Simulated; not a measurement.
## Geometry relaxation of Mo₄Se₉ (charge +1) (part 3 of 4)

Mo₄Se₉ (defect cell, 39 atoms in the cell, total charge +1); DFT PBE, scalar-relativistic, plane waves, PAW, spin-polarised; cutoff 420 eV, 2×2×2 k-mesh, Gaussian smearing of 0.01 eV, collinear spins. The structure derives from a Materials Project entry. It belongs to a series of runs on one base structure; here: Se on a Mo site (a), charge +1, atoms relaxed at the host's cell.

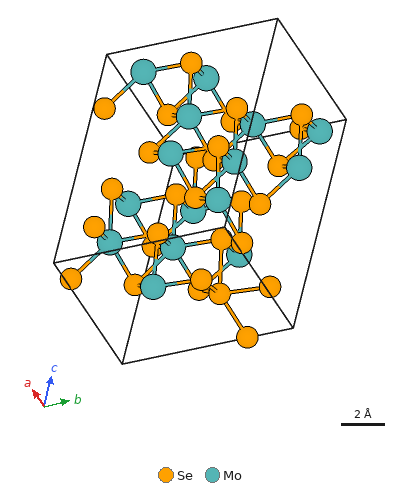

*The geometry at step 1 of the log (ball-and-stick view of the cell of the calculation, seen at an oblique angle).*

What the program printed, continued
```
  k-point 0 ↓: bands = ["-51.5625", "-51.5580", "-51.5580", "-51.5526", "-51.5526", "-51.5509", "-51.5348", "-51.5284", "-51.5284", "-51.5213", ... 151 levels left out ..., "-25.6621", "-25.6621", "-25.6578", "-25.6501", "-25.6471", "-25.6394", "-25.6394", "-25.6377", "-25.6328", "-25.6201", "-25.6201", "-25.6043", "-25.6014", "-25.6014", "-25.5861", "-25.5730", "-25.5730", "-25.5552", "-25.5552", "-25.5433", "-25.5244", "-25.5244", "-6.2245", "-4.6970", "-4.0936", "-4.0852", "-4.0008", "-3.9969", "-3.9886",
      "-3.9438", "-3.4796", "-3.4447", "-3.4427", "-3.4000", "-3.3629", "-3.3623", "-3.2259", "-3.2007", "-3.1960", "-3.0883", "-3.0826", "-3.0519", "-2.9717", "-2.9681", "-2.9338", "-2.8929", "-2.8004", "-2.7965", "-2.0497", "3.4613", "3.4808", "3.7135", "3.9314", "3.9829", "4.0400", "4.0549", "4.4976", "4.5222", "4.5253", "4.5318", "4.5530", "4.5624", "4.6621", "4.7013", "4.7186", "4.7905", "4.8016", "4.9722", "5.0503",
      "5.0782", "5.3397", "5.5119", "5.5217", "5.5567", "5.5675", "5.5908", "5.6281", "5.7601", "5.7658", "5.7682", "5.8016", "5.8023", "5.8413", "5.9145", "5.9196", "6.0909", "6.1146", "6.3971", "6.4063", "6.4214", "6.4365", "6.4819", "6.4909", "6.6919", "6.7253", "6.7947", "6.8227", "6.8269", "7.0672", "7.1112", "7.1166", "7.1507", "7.1736", "7.1929", "7.2782", "7.2783", "7.3378", "7.3617", "7.3696",
      "7.4608", "7.6407", "7.7377", "7.7483", "7.7651", "7.7762", "7.8060", "7.8292", "7.9557", "7.9876", "7.9918", "8.0436", "8.0502", "8.1096", "8.1809", "8.2828", "8.4194", "8.4386", "8.4840", "8.6338", "8.6458", "8.8242", "8.8424", "8.8534", "8.8632", "8.8808", "8.9048", "9.1922", "9.5622", "9.5723", "9.8914", "10.5562", "10.6298", "10.8331", "10.9381", "10.9782", "11.0353", "11.1456", "11.1792", "11.1970",
      "11.2426", "11.2489", "11.2685", "11.3630", "11.4028", "11.4444", "11.4996", "11.5637", "11.5684", "11.6447", "11.6610", "11.7006", "11.7197", "11.7595", "11.8119", "11.8853", "11.9802", "12.0074", "12.0647", "12.0829", "12.1539", "12.2559", "12.2718", "12.3201", "12.3229", "12.3512", "12.3516", "12.3576", "12.6886", "12.7124", "12.8561", "12.9463", "12.9601", "12.9651", "13.1220", "13.1319", "13.1349", "13.1937", "13.2597", "13.3390",
      "13.3580", "14.8744", "14.9326", "15.1098", "15.1880", "15.4655", "15.5992", "15.8261", "16.0569", "16.1037", "16.1934"]
  k-point 1 ↓: bands = ["-51.5609", "-51.5598", "-51.5584", "-51.5529", "-51.5518", "-51.5507", "-51.5347", "-51.5285", "-51.5285", "-51.5211", ... 151 levels left out ..., "-25.6609", "-25.6539", "-25.6519", "-25.6470", "-25.6444", "-25.6429", "-25.6401", "-25.6316", "-25.6255", "-25.6210", "-25.6203", "-25.6201", "-25.6000", "-25.5839", "-25.5810", "-25.5740", "-25.5665", "-25.5556", "-25.5505", "-25.5465", "-25.5389", "-25.5258", "-6.2187", "-4.6765", "-4.4219", "-4.2443", "-3.8346", "-3.8248", "-3.7652",
      "-3.6320", "-3.5767", "-3.5433", "-3.5142", "-3.5012", "-3.3463", "-3.3081", "-3.2000", "-3.1842", "-3.1548", "-3.1338", "-3.1206", "-3.0321", "-3.0183", "-2.9934", "-2.9912", "-2.9529", "-2.8245", "-2.7684", "-2.0121", "3.4147", "3.5485", "3.7928", "3.9318", "4.1207", "4.1951", "4.2889", "4.3207", "4.4081", "4.4371", "4.4648", "4.5046", "4.5933", "4.6625", "4.7313", "4.7685", "4.8221", "4.9362", "4.9662", "5.0275",
      "5.0492", "5.0899", "5.2275", "5.3714", "5.5236", "5.5456", "5.5990", "5.6233", "5.6914", "5.7121", "5.7247", "5.7739", "5.8363", "5.9745", "6.0535", "6.0941", "6.1253", "6.1340", "6.1869", "6.3715", "6.4287", "6.4801", "6.5693", "6.5923", "6.6067", "6.6654", "6.7163", "6.7894", "6.8511", "6.9128", "6.9712", "7.0194", "7.0986", "7.2673", "7.2721", "7.3122", "7.3380", "7.4107", "7.4342", "7.4636",
      "7.4898", "7.5581", "7.5961", "7.6719", "7.7107", "7.7340", "7.8018", "7.9305", "7.9915", "8.0126", "8.0969", "8.1551", "8.2085", "8.2215", "8.3753", "8.4402", "8.4676", "8.5200", "8.5676", "8.6147", "8.6918", "8.7099", "8.7467", "8.8020", "8.8094", "8.8280", "8.9197", "9.1158", "9.5633", "9.5948", "9.9306", "10.5871", "10.6947", "10.8087", "10.9723", "11.0421", "11.0854", "11.1035", "11.1771", "11.2158",
      "11.2703", "11.2893", "11.3292", "11.3565", "11.4035", "11.4470", "11.4748", "11.5068", "11.5563", "11.5686", "11.6202", "11.6549", "11.6883", "11.7026", "11.7931", "11.8421", "11.8535", "11.8696", "11.9238", "11.9895", "12.0228", "12.0724", "12.0823", "12.2434", "12.3231", "12.4025", "12.4543", "12.5213", "12.6262", "12.6752", "12.8350", "12.8802", "12.9622", "13.1097", "13.1518", "13.1688", "13.2022", "13.2532", "13.3124", "13.4553",
      "13.5787", "14.8226", "15.2625", "15.3896", "15.5466", "15.7174", "15.9148", "15.9505", "16.1293", "16.2210", "16.2675"]
--- Relaxed structure (3 steps of the walk, 2 accepted, 0 SCFs on fresh bases) ---
  F+E_penalty+E_count = -207168.15886385 eV   max|allowed force component| = 1.028e-2 eV/Å
  atoms:
    - { symbol: Se, position: [0.2563498897980856, 0.6409652744057779, 0.10250373593398313] }
    - { symbol: Mo, position: [0.938962243742328, 0.8810830644895351, 0.1796096978441155] }
    - { symbol: Mo, position: [0.5733704372084155, 0.4035208110047624, 0.02274552440673716] }
    - { symbol: Mo, position: [0.17659167827083982, 0.957985821816108, 0.8650592725329675] }
    - { symbol: Mo, position: [0.7951186047140628, 0.48629308161893064, 0.718300131385337] }
    - { symbol: Mo, position: [0.01890542639706999, 0.5612070628785323, 0.4195242833443129] }
    - { symbol: Mo, position: [0.6396007136436448, 0.10366004304680254, 0.256354388176843] }
    - { symbol: Mo, position: [0.8721462852494399, 0.17973398932175533, 0.9478315431471357] }
    - { symbol: Mo, position: [0.49646767988184265, 0.7180712363159105, 0.785116089878225] }
    - { symbol: Mo, position: [0.10167769701123833, 0.2567616698571323, 0.6412724508499603] }
    - { symbol: Mo, position: [0.7190446584391101, 0.7948159266486379, 0.4857545597795423] }
    - { symbol: Mo, position: [0.3334558517082182, 0.3235776283500202, 0.34262152601774] }
    - { symbol: Mo, position: [0.4102005420409455, 0.024216098251337248, 0.5651985045750076] }
    - { symbol: Se, position: [0.5153122082257311, 0.8999275928334235, 0.3614660543616285] }
    - { symbol: Se, position: [0.20632971788267915, 0.12484989307328373, 0.44237918115521635] }
    - { symbol: Se, position: [0.8239042121987752, 0.6703108811481571, 0.28316013751497776] }
    - { symbol: Se, position: [0.4370062913790802, 0.20851959680646753, 0.13184934267636209] }
    - { symbol: Se, position: [0.0469180923027509, 0.759013742696673, 0.9746722956008477] }
    - { symbol: Se, position: [0.28569549654046456, 0.8216216759867725, 0.6700580583346726] }
    - { symbol: Se, position: [0.897026692467671, 0.35864191117230043, 0.5182149885673016] }
    - { symbol: Se, position: [0.12851844946495014, 0.43153347691044336, 0.2205522042248781] }
    - { symbol: Se, position: [0.7402345084655912, 0.9808407196270111, 0.05248356401857657] }
    - { symbol: Se, position: [0.37439835808898064, 0.5131338340726427, 0.8930719384386486] }
    - { symbol: Se, position: [0.9740265265646082, 0.05667652703909665, 0.7431805386035683] }
    - { symbol: Se, position: [0.596225335019319, 0.5909451024903715, 0.5863883546014889] }
    - { symbol: Se, position: [0.6720611424314044, 0.28164207707536326, 0.8201803727005056] }
    - { symbol: Se, position: [0.6639050202946158, 0.0485204049023083, 0.5100588664305132] }
    - { symbol: Se, position: [0.357058654132426, 0.27557256843031747, 0.5931557560242049] }
    - { symbol: Se, position: [0.9720967409603603, 0.8184381520325115, 0.4313466289951947] }
    - { symbol: Se, position: [0.5851927828592971, 0.35671212556805265, 0.2799766135607164] }
    - { symbol: Se, position: [0.1929718115634417, 0.9050505452133213, 0.12071654614268718] }
    - { symbol: Se, position: [0.4338227674248189, 0.9698081674669895, 0.8182505870962574] }
    - { symbol: Se, position: [0.04759641973581474, 0.5092047220331758, 0.6687436187790408] }
    - { symbol: Se, position: [0.27456270000678973, 0.5775871961711341, 0.3665890067415262] }
    - { symbol: Se, position: [0.8909571838226253, 0.13161729449599974, 0.20321250026832358] }
    - { symbol: Se, position: [0.5204351606056289, 0.6591780846144821, 0.039125657699339234] }
    - { symbol: Se, position: [0.12458933742548373, 0.207205157250836, 0.8937502658717122] }
    - { symbol: Se, position: [0.7470019098883075, 0.7416740387401185, 0.7371110299585226] }
    - { symbol: Se, position: [0.8225897726431435, 0.4322118043435073, 0.9707431835613811] }
--- Löwdin populations: 39 sites ---
  site symbol       q [e]    m [muB]
     0     Se     15.4765    -0.0083
     1     Mo     13.7057     0.1377
     2     Mo     13.7049     0.1462
     3     Mo     13.7049     0.1462
     4     Mo     13.7392     0.0026
     5     Mo     13.7049     0.1462
     6     Mo     13.7312     0.0258
     7     Mo     13.7392     0.0026
     8     Mo     13.7057     0.1377
     9     Mo     13.7392     0.0026
    10     Mo     13.7312     0.0258
    11     Mo     13.7057     0.1377
    12     Mo     13.7312     0.0258
    13     Se     16.0234     0.0086
    14     Se     16.0131     0.0042
    15     Se     16.0262    -0.0044
    16     Se     16.0262    -0.0044
    17     Se     16.0563     0.0051
    18     Se     16.0262    -0.0044
    19     Se     16.0046     0.0006
    20     Se     16.0563     0.0051
    21     Se     16.0131     0.0042
    22     Se     16.0563     0.0051
    23     Se     16.0046     0.0006
    24     Se     16.0131     0.0042
    25     Se     16.0046     0.0006
    26     Se     16.0258     0.0089
    27     Se     16.0144     0.0040
    28     Se     16.0268    -0.0042
    29     Se     16.0268    -0.0042
    30     Se     16.0548     0.0049
    31     Se     16.0268    -0.0042
    32     Se     16.0049     0.0006
    33     Se     16.0548     0.0049
    34     Se     16.0144     0.0040
    35     Se     16.0548     0.0049
    36     Se     16.0049     0.0006
    37     Se     16.0144     0.0040
    38     Se     16.0049     0.0006
  spilling = 0.003719 (of n_electrons = 599.000000)
```

File populations.tsv
```
# site	symbol	l	j	q_up	q_dn
# orbitals = lowdin
# n_electrons = 599.000000
# spilling = 0.003719
0	Se	0_4S	-	0.971936	0.975183
0	Se	1_4P	-	1.762188	1.767262
0	Se	2_3D	-	4.999952	4.999946
1	Mo	0_4S	-	0.986365	0.986375
1	Mo	0_5S	-	0.261334	0.258386
1	Mo	1_4P	-	2.997306	2.997246
1	Mo	2_4D	-	2.676676	2.542005
2	Mo	0_4S	-	0.986372	0.986379
2	Mo	0_5S	-	0.261198	0.257758
2	Mo	1_4P	-	2.997286	2.997221
2	Mo	2_4D	-	2.680697	2.537956
3	Mo	0_4S	-	0.986372	0.986379
3	Mo	0_5S	-	0.261198	0.257758
3	Mo	1_4P	-	2.997286	2.997221
3	Mo	2_4D	-	2.680697	2.537956
4	Mo	0_4S	-	0.985727	0.985710
4	Mo	0_5S	-	0.255053	0.254089
4	Mo	1_4P	-	2.997478	2.997444
4	Mo	2_4D	-	2.632650	2.631062
5	Mo	0_4S	-	0.986372	0.986379
5	Mo	0_5S	-	0.261198	0.257758
5	Mo	1_4P	-	2.997286	2.997221
5	Mo	2_4D	-	2.680697	2.537956
6	Mo	0_4S	-	0.985655	0.985643
6	Mo	0_5S	-	0.255811	0.255036
6	Mo	1_4P	-	2.997462	2.997450
6	Mo	2_4D	-	2.639538	2.614570
7	Mo	0_4S	-	0.985727	0.985710
7	Mo	0_5S	-	0.255053	0.254089
7	Mo	1_4P	-	2.997478	2.997444
7	Mo	2_4D	-	2.632650	2.631062
8	Mo	0_4S	-	0.986365	0.986375
8	Mo	0_5S	-	0.261334	0.258386
8	Mo	1_4P	-	2.997306	2.997246
8	Mo	2_4D	-	2.676676	2.542005
9	Mo	0_4S	-	0.985727	0.985710
9	Mo	0_5S	-	0.255053	0.254089
9	Mo	1_4P	-	2.997478	2.997444
9	Mo	2_4D	-	2.632650	2.631062
10	Mo	0_4S	-	0.985655	0.985643
10	Mo	0_5S	-	0.255811	0.255036
10	Mo	1_4P	-	2.997462	2.997450
10	Mo	2_4D	-	2.639538	2.614570
11	Mo	0_4S	-	0.986365	0.986375
11	Mo	0_5S	-	0.261334	0.258386
11	Mo	1_4P	-	2.997306	2.997246
11	Mo	2_4D	-	2.676676	2.542005
12	Mo	0_4S	-	0.985655	0.985643
12	Mo	0_5S	-	0.255811	0.255036
12	Mo	1_4P	-	2.997462	2.997450
12	Mo	2_4D	-	2.639538	2.614570
13	Se	0_4S	-	0.910851	0.910858
13	Se	1_4P	-	2.105218	2.096636
13	Se	2_3D	-	4.999918	4.999918
14	Se	0_4S	-	0.911047	0.911050
14	Se	1_4P	-	2.097665	2.093505
14	Se	2_3D	-	4.999916	4.999915
15	Se	0_4S	-	0.910785	0.910627
15	Se	1_4P	-	2.100213	2.104732
15	Se	2_3D	-	4.999914	4.999913
16	Se	0_4S	-	0.910785	0.910627
16	Se	1_4P	-	2.100213	2.104732
16	Se	2_3D	-	4.999914	4.999913
17	Se	0_4S	-	0.927674	0.927538
17	Se	1_4P	-	2.103133	2.098164
17	Se	2_3D	-	4.999913	4.999911
18	Se	0_4S	-	0.910785	0.910627
18	Se	1_4P	-	2.100213	2.104732
18	Se	2_3D	-	4.999914	4.999913
19	Se	0_4S	-	0.910685	0.910685
19	Se	1_4P	-	2.092030	2.091391
19	Se	2_3D	-	4.999916	4.999915
20	Se	0_4S	-	0.927674	0.927538
20	Se	1_4P	-	2.103133	2.098164
20	Se	2_3D	-	4.999913	4.999911
21	Se	0_4S	-	0.911047	0.911050
21	Se	1_4P	-	2.097665	2.093505
21	Se	2_3D	-	4.999916	4.999915
22	Se	0_4S	-	0.927674	0.927538
22	Se	1_4P	-	2.103133	2.098164
22	Se	2_3D	-	4.999913	4.999911
23	Se	0_4S	-	0.910685	0.910685
23	Se	1_4P	-	2.092030	2.091391
23	Se	2_3D	-	4.999916	4.999915
24	Se	0_4S	-	0.911047	0.911050
24	Se	1_4P	-	2.097665	2.093505
24	Se	2_3D	-	4.999916	4.999915
25	Se	0_4S	-	0.910685	0.910685
25	Se	1_4P	-	2.092030	2.091391
25	Se	2_3D	-	4.999916	4.999915
26	Se	0_4S	-	0.910724	0.910722
26	Se	1_4P	-	2.106711	2.097822
26	Se	2_3D	-	4.999915	4.999915
27	Se	0_4S	-	0.911052	0.911044
27	Se	1_4P	-	2.098248	2.094269
27	Se	2_3D	-	4.999912	4.999911
28	Se	0_4S	-	0.910785	0.910623
28	Se	1_4P	-	2.100587	2.104940
28	Se	2_3D	-	4.999912	4.999911
29	Se	0_4S	-	0.910785	0.910623
29	Se	1_4P	-	2.100587	2.104940
29	Se	2_3D	-	4.999912	4.999911
30	Se	0_4S	-	0.927747	0.927608
30	Se	1_4P	-	2.102209	2.097430
30	Se	2_3D	-	4.999911	4.999910
31	Se	0_4S	-	0.910785	0.910623
31	Se	1_4P	-	2.100587	2.104940
31	Se	2_3D	-	4.999912	4.999911
32	Se	0_4S	-	0.910780	0.910782
32	Se	1_4P	-	2.092104	2.091455
32	Se	2_3D	-	4.999915	4.999914
33	Se	0_4S	-	0.927747	0.927608
33	Se	1_4P	-	2.102209	2.097430
33	Se	2_3D	-	4.999911	4.999910
34	Se	0_4S	-	0.911052	0.911044
34	Se	1_4P	-	2.098248	2.094269
34	Se	2_3D	-	4.999912	4.999911
35	Se	0_4S	-	0.927747	0.927608
35	Se	1_4P	-	2.102209	2.097430
35	Se	2_3D	-	4.999911	4.999910
36	Se	0_4S	-	0.910780	0.910782
36	Se	1_4P	-	2.092104	2.091455
36	Se	2_3D	-	4.999915	4.999914
37	Se	0_4S	-	0.911052	0.911044
37	Se	1_4P	-	2.098248	2.094269
37	Se	2_3D	-	4.999912	4.999911
38	Se	0_4S	-	0.910780	0.910782
38	Se	1_4P	-	2.092104	2.091455
38	Se	2_3D	-	4.999915	4.999914
```

Trajectory as extended XYZ (Å, eV, eV/Å), 3 frames, from step=1 to step=3
```
39
Lattice="-6.6419 1.9174 -7.4958 4.9814 4.7934 -7.4958 1.6605 -6.7108 -7.4958" Properties=species:S:1:pos:R:3:forces:R:3 step=1 energy=-207168.15329
Se    1.6605    2.8760   -7.4940    0.0000   0.0000  -0.0019
Mo   -1.5545    4.8123  -14.9889    0.0643   0.0718  -0.0019
Mo   -1.7561    2.8756   -7.4933   -0.0401   0.0716   0.0040
Mo    5.0288   -0.8756  -14.9890    0.0820  -0.0011   0.0040
Mo   -1.6706   -0.9653  -14.9892    0.0764   0.0110  -0.0004
Mo    3.3692   -0.0826   -7.4933   -0.0419  -0.0705   0.0040
Mo   -3.2995    0.0074   -7.4929   -0.0757  -0.0638  -0.0001
Mo   -3.3217   -3.8226  -14.9892   -0.0287  -0.0717  -0.0004
Mo    1.5911   -0.8764  -14.9889   -0.0943   0.0198  -0.0019
Mo    1.6713   -2.8815   -7.4934   -0.0477   0.0607  -0.0004
Mo   -0.0171    1.9323  -14.9887    0.0931  -0.0336  -0.0001
Mo   -0.0366   -0.1012   -7.4931    0.0301  -0.0916  -0.0019
Mo   -1.6648   -2.8983   -7.4929   -0.0174   0.0974  -0.0001
Se    1.6605    2.8760  -13.3237    0.0000   0.0000   0.0347
Se   -0.0140   -1.9733   -5.8046    0.0067  -0.0098   0.0316
Se   -1.6633    2.8932  -13.3217   -0.0102  -0.0034   0.0512
Se   -1.6442    0.9525   -5.8259    0.0022   0.0106   0.0512
Se    5.0841   -2.8153  -13.3508    0.0130   0.0129   0.0446
Se    3.3075   -0.0110  -13.3217    0.0081  -0.0072   0.0512
Se   -3.3126   -0.0347  -13.2990    0.0041  -0.0135   0.0309
Se    1.6617    0.8394   -5.8550    0.0047  -0.0177   0.0446
Se    0.0554    5.7679  -13.3003    0.0051   0.0107   0.0316
Se    1.5565   -2.8175  -13.3508   -0.0177   0.0048   0.0446
Se   -4.9556   -2.8514  -13.2990    0.0097   0.0103   0.0309
Se   -0.0414    0.0401  -13.3003   -0.0118  -0.0009   0.0316
Se   -1.6947   -2.8659  -13.2990   -0.0138   0.0032   0.0309
Se   -3.3210   -1.9174   -9.1576    0.0000   0.0000  -0.0351
Se   -0.0139   -1.9736   -9.1820    0.0073  -0.0098  -0.0312
Se   -1.6635    2.8930  -16.6560   -0.0101  -0.0035  -0.0505
Se   -1.6443    0.9528   -9.1603    0.0021   0.0105  -0.0505
Se    3.4233    3.8955   -9.1315    0.0145   0.0102  -0.0452
Se    3.3077   -0.0111  -16.6560    0.0081  -0.0071  -0.0505
Se    3.3293   -1.9522   -9.1838    0.0037  -0.0122  -0.0324
Se    1.6620    0.8397   -9.1315    0.0016  -0.0176  -0.0452
Se   -4.9257    0.9748   -9.1820    0.0049   0.0112  -0.0312
Se   -0.1038    3.8929   -9.1315   -0.0161   0.0074  -0.0452
Se    1.6865   -4.7688   -9.1838    0.0087   0.0093  -0.0324
Se   -0.0418    0.0402  -16.6777   -0.0121  -0.0014  -0.0312
Se   -1.6948   -2.8658  -16.6796   -0.0124   0.0028  -0.0324
```

The PBE relaxation behind this (39 atoms in its input) needed 4.6 min on 4 threads of AMD EPYC 7B13 (Zen 3), with a peak memory of 5.9 GiB. The command was `dft run input.yaml --threads 4 --pin off --max-ram 10240MiB --backend cpu --events-out ev --progress --plain --runs-dir out`. The machine was shared, so the time is rough. The program was a development build.
